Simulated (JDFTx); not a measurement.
## Energy of Ni along an even scaling of the cell

System: Ni (P6₃/mmc, 2 atoms in the cell).
Method: Kohn-Sham DFT of a periodic cell, PBE, PseudoDojo-SR-PBE-0.5-standard, spin-polarised (JDFTx 1.7.0 (patched build)).

The 7 runs differ only in the geometry, by an even scaling of the cell at fixed fractional positions. The structure derives from a Materials Project entry.

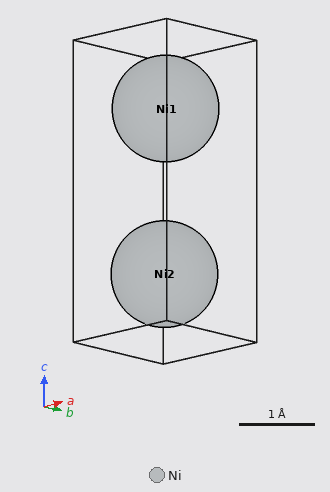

Figure 1. The structure of run 4 (spheres-only view of the cell of the calculation, seen at an oblique angle; atoms are numbered from 1 in the order of the input).

### Input of run 4
```
lattice \
    4.6260928237    -2.3130464118     0.0000000000 \
    0.0000000000     4.0063139057     0.0000000000 \
    0.0000000000     0.0000000000     7.6964908656
coords-type Lattice
ion Ni     0.6666666667     0.3333333333     0.7500000000 1
ion Ni     0.3333333333     0.6666666667     0.2500000000 1

ion-species pseudo/Ni.upf
elec-cutoff 49 392
elec-ex-corr gga-PBE
kpoint-folding 12 12 7
elec-smearing Fermi 0.0018374661
elec-n-bands 26
spintype z-spin
initial-magnetic-moments Ni 1 1
elec-initial-magnetization 2 no
electronic-SCF nIterations 100 energyDiffThreshold 1e-09
electronic-minimize nIterations 30 energyDiffThreshold 1e-7
forces-output-coords Cartesian

dump-name run.$VAR
dump End Ecomponents EigStats BandEigs Kpoints Forces Stress
```

Command:
```bash
jdftx -c 1 -i Ni.in -o Ni.out
```

Run 6 differs from it as follows:
```diff
-    4.6260928237    -2.3130464118     0.0000000000 \
-    0.0000000000     4.0063139057     0.0000000000 \
-    0.0000000000     0.0000000000     7.6964908656
+    4.6869694473    -2.3434847235     0.0000000000 \
+    0.0000000000     4.0590346082     0.0000000000 \
+    0.0000000000     0.0000000000     7.7977720969
```

### Results, with one run withheld

| run | volume per atom (Å³) | free energy per atom, from the lowest run given (meV) | pressure (GPa) |
| --- | --- | --- | --- |
| 1 | 9.935 | 67.62 | 23.97 |
| 2 | 10.146 | 40.07 | 17.85 |
| 3 | 10.357 | 20.14 | 12.39 |
| 4 | 10.569 | 7.02 | 7.52 |
| 5 | 10.780 | 0.00 | 3.14 |
| 6 | 10.992 | ? | ? |
| 7 | 11.203 | 1.72 | −4.23 |

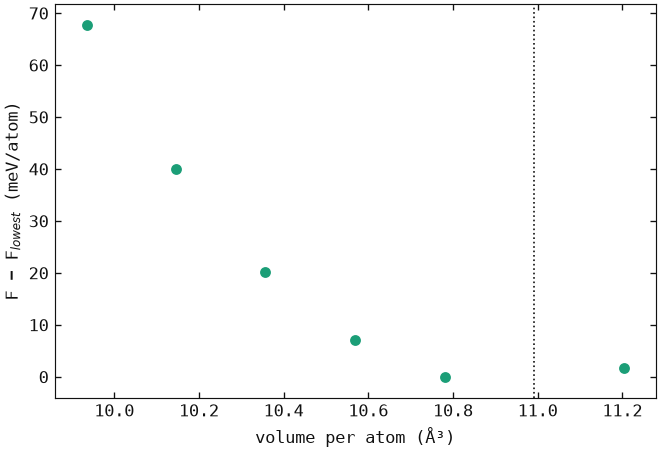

Figure 2. Free energy per atom of the runs given; the dotted line marks run 6.

Estimate the energy of run 6 from the others.

A cubic polynomial in V^(−2/3) (the Birch–Murnaghan form), fitted to the 6 runs given, misses them by at most 0.02 meV per atom. With x = V^(−2/3) − 0.20875 Å⁻², it reads F = 11.453 + 4425.8 x + 3.7826e+05 x² + 8.0046e+05 x³ (meV per atom). At run 6 it gives −1.56 meV per atom, and the run itself gives −1.56. The slope of the fit gives a pressure −dF/dV of −0.73 GPa there, and the run prints −0.76 GPa. The fit has its minimum at 10.951 Å³ per atom, where V d²F/dV² gives 195 GPa. Cell shape and fractional positions are held, so this is the stiffness under even scaling; the relaxed bulk modulus wasn't computed.

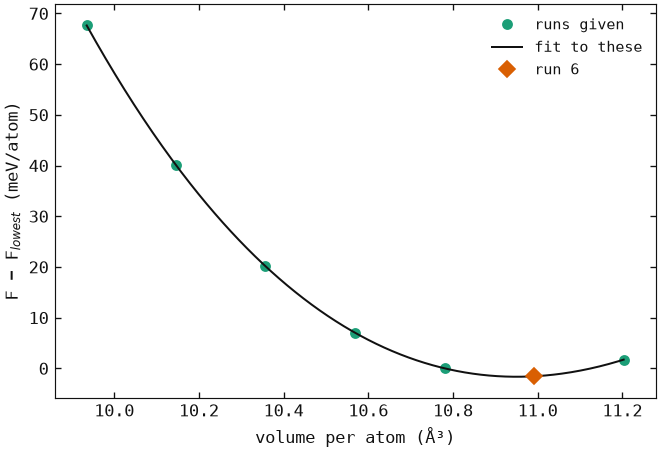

Figure 3. The fit and the withheld run.

### Some lines of the output (run 6)
```
[...]
unit cell volume = 148.349
     Etot =     -328.2888496506418505
        F =     -328.2901409146861056
	HOMO-LUMO gap: +0.000050
	Optical gap  : +0.001115 at state 117 ( [ +0.083333 +0.333333 +0.142857 ] spin -1 )
```

Cost: 7 timed runs behind this (PBE equation of state; inputs of 2 atoms) took 1.8 to 2.1 min of wall time each (median 2 min), on one thread of AMD EPYC 9R45 (Zen 5). The hosts were shared with other jobs.
